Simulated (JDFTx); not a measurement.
# Geometry relaxation of GaP (part 1 of 2)

GaP (P6₃mc, 4 atoms in the cell), computed with Kohn-Sham DFT of a periodic cell, LDA, PseudoDojo-SR-LDA-0.4.1-standard, no spin polarisation (JDFTx 1.7.0 (patched build)).

The structure derives from a Materials Project entry.

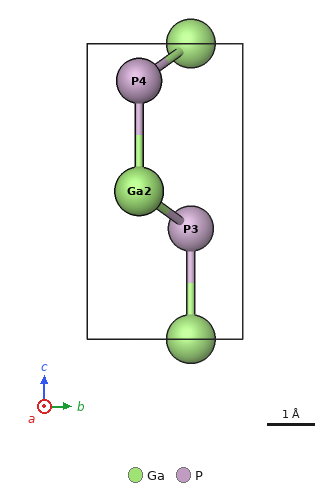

The input geometry (ball-and-stick view of the cell of the calculation, along the a axis; atoms are numbered from 1 in the order of the input). Near neighbours in the crystal (not all of them lie inside the picture): Ga has 4 P at 2.36 to 2.37 Å; P has 4 Ga at 2.36 to 2.37 Å.

**Results in brief**

- outcome: converged
- space group (tolerance 0.01 Å): P6₃mc (186)
- electrons treated: 36
- free energy: −4027.8668 eV
- gap on the k-point mesh: 1.29 eV
- pressure: 0.00 GPa
- final volume: 78.16 Å³
- largest force (length of the vector) at the end: 0.004 eV/Å
- final cell: a = 3.797 Å, b = 3.797 Å, c = 6.261 Å, α = 90.00°, β = 90.00°, γ = 120.00°
- hardware: 1 thread of Arm Neoverse V1, 24 GiB of memory available, shared host

**The input**
```
lattice \
    7.2597965397    -3.6298982698     0.0000000000 \
    0.0000000000     6.2871682298     0.0000000000 \
    0.0000000000     0.0000000000    11.9675084254
coords-type Cartesian
ion Ga    -0.0000000004     4.1914454867     0.0006521095 1
ion Ga     3.6298982702     2.0957227430     5.9844063222 1
ion P     -0.0000000004     4.1914454867     4.4751960416 1
ion P      3.6298982702     2.0957227430    10.4589502542 1

ion-species pseudo/Ga.upf
ion-species pseudo/P.upf
elec-cutoff 40 320
elec-ex-corr lda-PW
kpoint-folding 6 6 3
elec-smearing Fermi 0.0018374661
elec-n-bands 25
electronic-SCF nIterations 100 energyDiffThreshold 1e-09
electronic-minimize nIterations 30 energyDiffThreshold 1e-7
forces-output-coords Cartesian
lattice-minimize nIterations 40 energyDiffThreshold 1e-6

dump-name run.$VAR
dump End Ecomponents EigStats BandEigs Kpoints Forces Stress
```

Command:
```bash
jdftx -c 1 -i GaP.in -o GaP.out
```

**The program's output**
```
*************** JDFTx 1.7.0 (patched build) ***************

Input parsed successfully to the following command list (including defaults):
[... the input with its defaults ...]

---------- Setting up symmetries ----------

Found 24 point-group symmetries of the bravais lattice
Found 12 space-group symmetries with basis
Applied RMS atom displacement 4.41745e-10 bohrs to make symmetries exact.

---------- Initializing the Grid ----------
R =
[       7.2598      -3.6299            0  ]
[            0      6.28717            0  ]
[            0            0      11.9675  ]
unit cell volume = 546.24
G =
[   0.865477   0.499683         -0  ]
[          0   0.999366          0  ]
[          0         -0    0.52502  ]
Minimum fftbox size, Smin = [  60  60  100  ]
Chosen fftbox size, S = [  60  60  100  ]

---------- Initializing tighter grid for wavefunction operations ----------
R =
[       7.2598      -3.6299            0  ]
[            0      6.28717            0  ]
[            0            0      11.9675  ]
unit cell volume = 546.24
G =
[   0.865477   0.499683         -0  ]
[          0   0.999366          0  ]
[          0         -0    0.52502  ]
Minimum fftbox size, Smin = [  44  44  72  ]
Chosen fftbox size, S = [  48  48  72  ]

---------- Exchange Correlation functional ----------
Initalized Slater LDA exchange.
Initalized Perdew-Wang LDA correlation.

---------- Setting up pseudopotentials ----------
Width of ionic core gaussian charges (only for fluid interactions / plotting) set to 0

Reading pseudopotential file 'pseudo/Ga.upf':
  'Ga' pseudopotential, 'SLA  PW   NOGX NOGC' functional
  Generated using ONCVPSP code by D. R. Hamann
  13 valence electrons, 3 orbitals, 6 projectors, 1001 radial grid points, with lMax = 2
    3D    l: 2   occupation: 10.0   eigenvalue: -0.713198
    4S    l: 0   occupation:  2.0   eigenvalue: -0.337001
    4P    l: 1   occupation:  1.0   eigenvalue: -0.100440
  Core radius for overlap checks: 1.84 bohrs.

Reading pseudopotential file 'pseudo/P.upf':
  'P' pseudopotential, 'SLA  PW   NOGX NOGC' functional
  Generated using ONCVPSP code by D. R. Hamann
  5 valence electrons, 2 orbitals, 6 projectors, 1001 radial grid points, with lMax = 2
    3S    l: 0   occupation:  2.0   eigenvalue: -0.515099
    3P    l: 1   occupation:  3.0   eigenvalue: -0.205677
  Core radius for overlap checks: 1.66 bohrs.

Initialized 2 species with 4 total atoms.

Folded 1 k-points by 6x6x3 to 108 k-points.

---------- Setting up k-points, bands, fillings ----------
Adding inversion symmetry to k-mesh for non-inversion-symmetric unit cell.
Reduced to 14 k-points under symmetry.
Computing the number of bands and number of electrons
Calculating initial fillings.
nElectrons:  36.000000   nBands: 25   nStates: 14

----- Setting up reduced wavefunction bases (one per k-point) -----
average nbasis = 6597.954 , ideal nbasis = 6600.354

---------- Setting up ewald sum ----------
Optimum gaussian width for ewald sums = 2.588379 bohr.
Real space sum over 1089 unit cells with max indices [  5  5  4  ]
Reciprocal space sum over 2873 terms with max indices [  6  6  8  ]

---------- Allocating electronic variables ----------
Initializing wave functions:  linear combination of atomic orbitals
Ga pseudo-atom occupations:   s ( 2 )  p ( 1 )  d ( 10 )
P pseudo-atom occupations:   s ( 2 )  p ( 3 )
	FillingsUpdate:  mu: +0.320693879  nElectrons: 36.000000
LCAOMinimize: Iter:   0  F: -147.9061705749131193  |grad|_K:  2.468e-03  alpha:  1.000e+00
	FillingsUpdate:  mu: +0.309151458  nElectrons: 36.000000
LCAOMinimize: Iter:   1  F: -147.9218007020887455  |grad|_K:  5.664e-05  alpha:  4.863e-01  linmin: -2.198e-01  cgtest:  7.199e-01
LCAOMinimize: Encountered beta<0, resetting CG.
[... 5 lines of inner loops ...]
LCAOMinimize: Iter:   4  F: -147.9218120820013098  |grad|_K:  1.118e-07  alpha:  8.835e-01  linmin: -2.458e-04  cgtest: -6.417e-03
	FillingsUpdate:  mu: +0.309072897  nElectrons: 36.000000
LCAOMinimize: Iter:   5  F: -147.9218120820451645  |grad|_K:  2.851e-08  alpha:  6.779e-01  linmin:  7.055e-04  cgtest: -2.588e-03
LCAOMinimize: Converged (|Delta F|<1.000000e-06 for 2 iters).

--------- Lattice Minimization ---------

-------- Electronic minimization -----------
Will mix electronic density at each iteration.
	FillingsUpdate:  mu: +0.309072897  nElectrons: 36.000000
	FillingsUpdate:  mu: +0.290898046  nElectrons: 36.000000
SCF: Cycle:  0   F: -148.016672182171504   dF: -9.486e-02   |Residual|: 7.646e-02   |deigs|: 3.816e-02
	FillingsUpdate:  mu: +0.292284630  nElectrons: 36.000000
SCF: Cycle:  1   F: -148.019727092446601   dF: -3.055e-03   |Residual|: 4.412e-02   |deigs|: 5.421e-03
	FillingsUpdate:  mu: +0.296429739  nElectrons: 36.000000
SCF: Cycle:  2   F: -148.020381549448388   dF: -6.545e-04   |Residual|: 6.832e-03   |deigs|: 5.623e-03
	FillingsUpdate:  mu: +0.296302595  nElectrons: 36.000000
SCF: Cycle:  3   F: -148.020402284911029   dF: -2.074e-05   |Residual|: 2.855e-03   |deigs|: 6.186e-04
	FillingsUpdate:  mu: +0.296783668  nElectrons: 36.000000
SCF: Cycle:  4   F: -148.020408154354129   dF: -5.869e-06   |Residual|: 8.050e-04   |deigs|: 6.572e-04
	FillingsUpdate:  mu: +0.296748827  nElectrons: 36.000000
SCF: Cycle:  5   F: -148.020409448047417   dF: -1.294e-06   |Residual|: 3.798e-04   |deigs|: 1.417e-04
	FillingsUpdate:  mu: +0.296772817  nElectrons: 36.000000
SCF: Cycle:  6   F: -148.020410006357849   dF: -5.583e-07   |Residual|: 6.009e-05   |deigs|: 8.501e-05
	FillingsUpdate:  mu: +0.296769025  nElectrons: 36.000000
SCF: Cycle:  7   F: -148.020410204000513   dF: -1.976e-07   |Residual|: 4.333e-05   |deigs|: 7.104e-05
	FillingsUpdate:  mu: +0.296771019  nElectrons: 36.000000
SCF: Cycle:  8   F: -148.020410304219240   dF: -1.002e-07   |Residual|: 2.817e-05   |deigs|: 7.207e-05
	FillingsUpdate:  mu: +0.296769490  nElectrons: 36.000000
SCF: Cycle:  9   F: -148.020410346602461   dF: -4.238e-08   |Residual|: 9.557e-06   |deigs|: 5.169e-05
	FillingsUpdate:  mu: +0.296769225  nElectrons: 36.000000
SCF: Cycle: 10   F: -148.020410367388962   dF: -2.079e-08   |Residual|: 8.321e-06   |deigs|: 4.353e-05
	FillingsUpdate:  mu: +0.296768826  nElectrons: 36.000000
SCF: Cycle: 11   F: -148.020410377056265   dF: -9.667e-09   |Residual|: 2.889e-06   |deigs|: 3.957e-05
	FillingsUpdate:  mu: +0.296768787  nElectrons: 36.000000
SCF: Cycle: 12   F: -148.020410381574408   dF: -4.518e-09   |Residual|: 3.055e-06   |deigs|: 3.908e-05
	FillingsUpdate:  mu: +0.296768739  nElectrons: 36.000000
SCF: Cycle: 13   F: -148.020410384228541   dF: -2.654e-09   |Residual|: 9.117e-07   |deigs|: 3.427e-05
	FillingsUpdate:  mu: +0.296768660  nElectrons: 36.000000
SCF: Cycle: 14   F: -148.020410385148324   dF: -9.198e-10   |Residual|: 9.289e-07   |deigs|: 3.166e-05
	FillingsUpdate:  mu: +0.296768594  nElectrons: 36.000000
SCF: Cycle: 15   F: -148.020410385764023   dF: -6.157e-10   |Residual|: 2.569e-07   |deigs|: 1.271e-04
SCF: Converged (|Delta E|<1.000000e-09 for 2 iters).

Setting wave functions to eigenvectors of Hamiltonian
# Lattice vectors:
R =
[       7.2598      -3.6299            0  ]
[            0      6.28717            0  ]
[            0            0      11.9675  ]
unit cell volume = 546.24

# Strain tensor in Cartesian coordinates:
[            0            0            0  ]
[            0            0            0  ]
[            0            0            0  ]

# Stress tensor in Cartesian coordinates [Eh/a0^3]:
[  9.92685e-05            0            0  ]
[            0  9.92685e-05            0  ]
[            0            0  0.000100193  ]

# Ionic positions in cartesian coordinates:
ion Ga  -0.000000000016666   4.191445486483333   0.000652109500000 1
ion Ga   3.629898269816667   2.095722743216667   5.984406322200000 1
ion P  -0.000000000016666   4.191445486483333   4.475196041549999 1
ion P   3.629898269816667   2.095722743216667  10.458950254250000 1

# Forces in Cartesian coordinates:
force Ga   0.000000000000000   0.000000000000000  -0.000122712232619 1
force Ga   0.000000000000000   0.000000000000000  -0.000122712232619 1
force P  -0.000000000000000  -0.000000000000000   0.000122721438189 1
force P  -0.000000000000000  -0.000000000000000   0.000122721438189 1

# Energy components:
   Eewald =      -96.3911332702946595
       EH =       52.3127179049248596
     Eloc =     -133.5505156447362083
      Enl =      -73.9410634501709296
      Exc =      -45.2682557667442680
 Exc_core =       18.6752050241127314
       KE =      130.1426348270435653
-------------------------------------
     Etot =     -148.0204103758648841
       TS =        0.0000000098991488
-------------------------------------
        F =     -148.0204103857640234

LatticeMinimize: Iter:   0  F: -148.020410385764023  |grad|_K:  1.153e-02

#--- Lowdin population analysis ---
# oxidation-state Ga +0.083 +0.083
# oxidation-state P -0.038 -0.038

-------- Electronic minimization -----------
Will mix electronic density at each iteration.
	FillingsUpdate:  mu: +0.296768594  nElectrons: 36.000000
	FillingsUpdate:  mu: +0.298085300  nElectrons: 36.000000
SCF: Cycle:  0   F: -148.020538634678360   dF: -1.252e-05   |Residual|: 4.368e-04   |deigs|: 1.204e-04
	FillingsUpdate:  mu: +0.298059640  nElectrons: 36.000000
SCF: Cycle:  1   F: -148.020538796472721   dF: -1.618e-07   |Residual|: 1.918e-04   |deigs|: 8.916e-05
	FillingsUpdate:  mu: +0.298038640  nElectrons: 36.000000
SCF: Cycle:  2   F: -148.020538841401560   dF: -4.493e-08   |Residual|: 8.854e-05   |deigs|: 6.953e-05
	FillingsUpdate:  mu: +0.298038806  nElectrons: 36.000000
SCF: Cycle:  3   F: -148.020538846371807   dF: -4.970e-09   |Residual|: 8.210e-05   |deigs|: 1.170e-05
	FillingsUpdate:  mu: +0.298038486  nElectrons: 36.000000
SCF: Cycle:  4   F: -148.020538847312253   dF: -9.404e-10   |Residual|: 6.715e-05   |deigs|: 1.016e-05
	FillingsUpdate:  mu: +0.298036840  nElectrons: 36.000000
SCF: Cycle:  5   F: -148.020538847175288   dF: +1.370e-10   |Residual|: 6.000e-05   |deigs|: 1.740e-05
	FillingsUpdate:  mu: +0.298035686  nElectrons: 36.000000
SCF: Cycle:  6   F: -148.020538847782717   dF: -6.074e-10   |Residual|: 4.190e-05   |deigs|: 1.212e-05
	FillingsUpdate:  mu: +0.298035055  nElectrons: 36.000000
SCF: Cycle:  7   F: -148.020538848081401   dF: -2.987e-10   |Residual|: 2.723e-05   |deigs|: 1.559e-05
SCF: Converged (|Delta E|<1.000000e-09 for 2 iters).

Setting wave functions to eigenvectors of Hamiltonian
LatticeMinimize: 	Wolfe criterion not satisfied: alpha: 1  (E-E0)/|gdotd0|: -0.966696  gdotd/gdotd0: 0.935577 (taking cubic step)

-------- Electronic minimization -----------
Will mix electronic density at each iteration.
	FillingsUpdate:  mu: +0.298035055  nElectrons: 36.000000
	FillingsUpdate:  mu: +0.300669472  nElectrons: 36.000000
SCF: Cycle:  0   F: -148.020768067138505   dF: -5.043e-05   |Residual|: 8.877e-04   |deigs|: 1.035e-04
	FillingsUpdate:  mu: +0.300618890  nElectrons: 36.000000
SCF: Cycle:  1   F: -148.020768625516183   dF: -5.584e-07   |Residual|: 3.929e-04   |deigs|: 1.847e-04
	FillingsUpdate:  mu: +0.300576085  nElectrons: 36.000000
SCF: Cycle:  2   F: -148.020768806822389   dF: -1.813e-07   |Residual|: 1.812e-04   |deigs|: 1.421e-04
	FillingsUpdate:  mu: +0.300576721  nElectrons: 36.000000
SCF: Cycle:  3   F: -148.020768827642087   dF: -2.082e-08   |Residual|: 1.525e-04   |deigs|: 1.878e-05
	FillingsUpdate:  mu: +0.300575272  nElectrons: 36.000000
SCF: Cycle:  4   F: -148.020768832736167   dF: -5.094e-09   |Residual|: 4.404e-05   |deigs|: 2.191e-05
	FillingsUpdate:  mu: +0.300570754  nElectrons: 36.000000
SCF: Cycle:  5   F: -148.020768834181467   dF: -1.445e-09   |Residual|: 5.202e-05   |deigs|: 1.337e-05
	FillingsUpdate:  mu: +0.300569935  nElectrons: 36.000000
SCF: Cycle:  6   F: -148.020768834801515   dF: -6.200e-10   |Residual|: 2.827e-05   |deigs|: 1.340e-05
	FillingsUpdate:  mu: +0.300569862  nElectrons: 36.000000
SCF: Cycle:  7   F: -148.020768834988843   dF: -1.873e-10   |Residual|: 2.412e-05   |deigs|: 1.273e-05
SCF: Converged (|Delta E|<1.000000e-09 for 2 iters).

Setting wave functions to eigenvectors of Hamiltonian
# Lattice vectors:
R =
[      7.24213     -3.62107            0  ]
[ -1.40398e-13      6.27187            0  ]
[            0            0      11.9381  ]
unit cell volume = 542.25

# Strain tensor in Cartesian coordinates:
[  -0.00243309 -1.92364e-14            0  ]
[ -1.93392e-14  -0.00243309            0  ]
[            0            0  -0.00245574  ]

# Stress tensor in Cartesian coordinates [Eh/a0^3]:
[  7.97873e-05            0            0  ]
[            0  7.97873e-05            0  ]
[            0            0  8.09261e-05  ]

# Ionic positions in cartesian coordinates:
ion Ga  -0.000000000016707   4.181247306036515   0.000283060977589 1
ion Ga   3.621066386477759   2.090623652993248   5.969342742804381 1
ion P  -0.000000000016707   4.181247306036515   4.464573580979374 1
ion P   3.621066386477759   2.090623652993248  10.433633262806168 1

# Forces in Cartesian coordinates:
force Ga  -0.000000000000000  -0.000000000000000   0.000071444641779 1
force Ga  -0.000000000000000   0.000000000000000   0.000071444641779 1
force P  -0.000000000000000  -0.000000000000000   0.000004994398073 1
force P   0.000000000000000   0.000000000000000   0.000004994398073 1

# Energy components:
   Eewald =      -96.6268077966403496
       EH =       52.1835870551498147
     Eloc =     -133.1969230141147591
      Enl =      -73.9297901150447103
      Exc =      -45.2763061343606452
 Exc_core =       18.6752050487150427
       KE =      130.1502661301306034
-------------------------------------
     Etot =     -148.0207688261650105
       TS =        0.0000000088238242
-------------------------------------
        F =     -148.0207688349888429

LatticeMinimize: Iter:   1  F: -148.020768834988843  |grad|_K:  9.211e-03  alpha:  3.000e+00  linmin: -9.850e-01

#--- Lowdin population analysis ---
# oxidation-state Ga +0.082 +0.082
# oxidation-state P -0.037 -0.037
```
